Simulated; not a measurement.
The structure in question:

```xyz
6
Lattice="4.1420 0.0000 0.0000 0.0000 4.1420 0.0000 0.0000 0.0000 6.0494" Properties=species:S:1:pos:R:3 pbc="T T T"
Li    0.0000    0.0000    3.0247
Li    2.0710    2.0710    3.0247
Mn    0.0000    0.0000    0.0000
Mn    2.0710    2.0710    0.0000
As    0.0000    2.0710    4.6622
As    2.0710    0.0000    1.3872
```

Before looking at a picture, describe the arrangement of atoms.

Answer. The structure is one of LiMnAs. The lattice is primitive tetragonal and the space group P4/nmm (No. 129). Content of the cell: 2 Li, 2 Mn, 2 As (Z = 2). Li is coordinated by four As in a distorted tetrahedral arrangement at 2.64 Å. Mn is linked to four As in a tetrahedral arrangement at 2.49 Å. Each As atom has four Li and four Mn in a cubic arrangement (2.64 Å to Li, 2.49 Å to Mn) around it. Some metal-metal contacts may not be counted. With all bonds counted the structure is a three-dimensional framework. Leaving out the bonds to Li, what remains is MnAs layers parallel to (001).

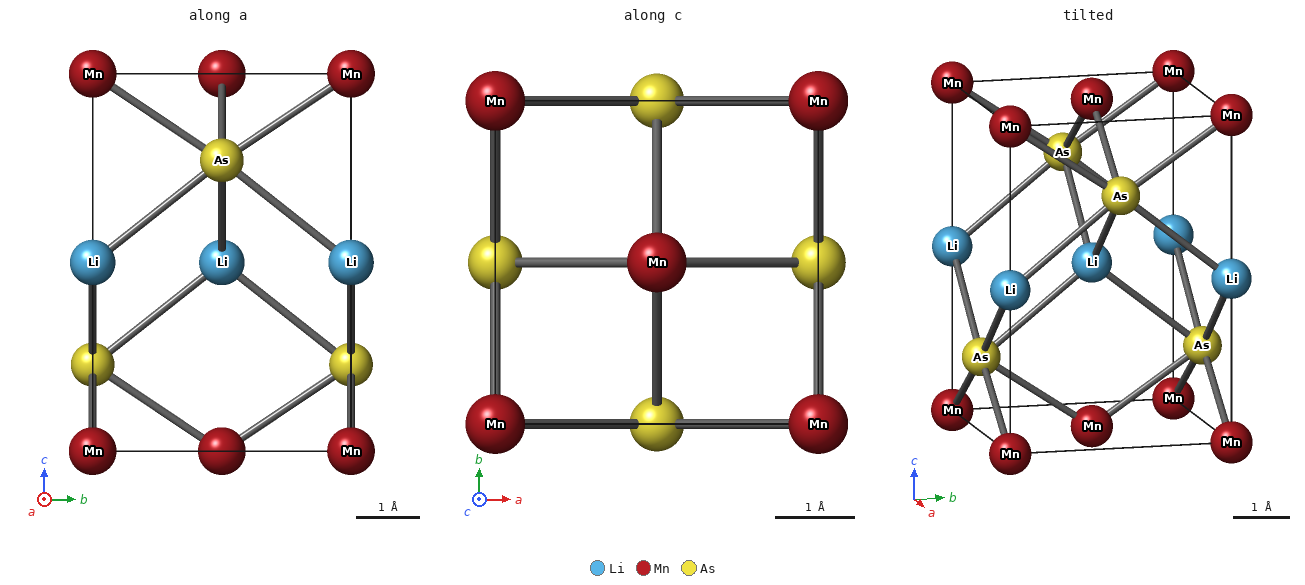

A ball-and-stick rendering, viewed along the a axis, along the c axis and slightly off an axis. The edges of the conventional unit cell are marked.

The initial geometry was a structure as deposited in the Crystallography Open Database. The picture shows the end point of a geometry optimisation with DFT PBE, scalar-relativistic, plane waves, PAW.

Time and hardware: a run of the PBE cell relaxation behind this (6 atoms in its input) took 3.6 min on one thread of Intel Xeon Platinum 8488C (Sapphire Rapids). Launch command: `dft run input.yaml --threads 1 --pin off --max-ram 2560MiB --backend cpu --events-out ev --progress --plain --runs-dir out`. The host was shared with other jobs. The program was a development build.
